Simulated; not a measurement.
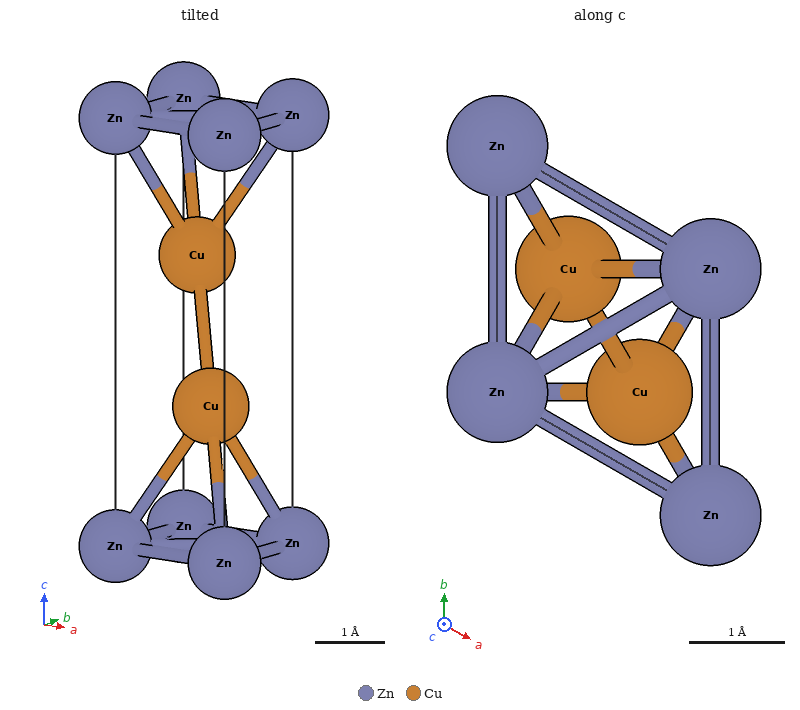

We look at a ball-and-stick model of the crystal slightly off an axis and along the c axis. The parallelepiped is the conventional unit cell. Cell: a = 2.59 Å, b = 2.59 Å, c = 6.26 Å, α = 90.00°, β = 90.00°, γ = 120.00°.

Provenance: a structure listed in the Materials Project. Earlier steps of the study may have refined or changed the cell and positions. A calculation with the program used it as input.

Caption:

Answer. The structure is one of ZnCu2. Space group P-3m1 (No. 164), lattice primitive hexagonal. In the cell are 1 Zn, 2 Cu, which makes 1 formula unit. The coordination shell of Zn holds six Zn and six Cu in a cuboctahedral arrangement (about 2.6 Å to Zn, 2.6 Å to Cu). Cu sits among nine Cu and three Zn in a cuboctahedral arrangement (about 2.5 to 2.6 Å to Cu, 2.6 Å to Zn). The bonds build a three-dimensional framework.

Computational set-up: unnamed code, DFT r2SCAN, scalar-relativistic, plane waves, PAW, plane-wave cutoff 500 eV, k-points on an 18×18×8 grid, Gaussian smearing of 0.1 eV, no spin polarisation.

Is it conducting or gapped at this level?

Answer. No gap: in this calculation bands cross the Fermi level.

What are the atomic charges by Bader's partition?

Answer. Zn +0.11 e; Cu -0.06 e.

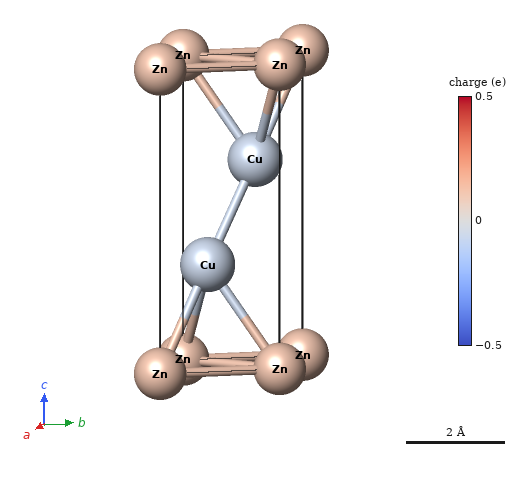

The atoms coloured by those charges. The run's cell of 3 atoms is drawn.

Does this geometry sit at a stationary point of the energy?

Answer. Yes. All forces vanish to within 0.01 eV/Å. The pressure is 0.0 GPa, close to zero.

Run time: the r2SCAN single point behind this (3 atoms in its input) took 1.8 min of wall time on one thread (processor not recorded). The program was a development build.
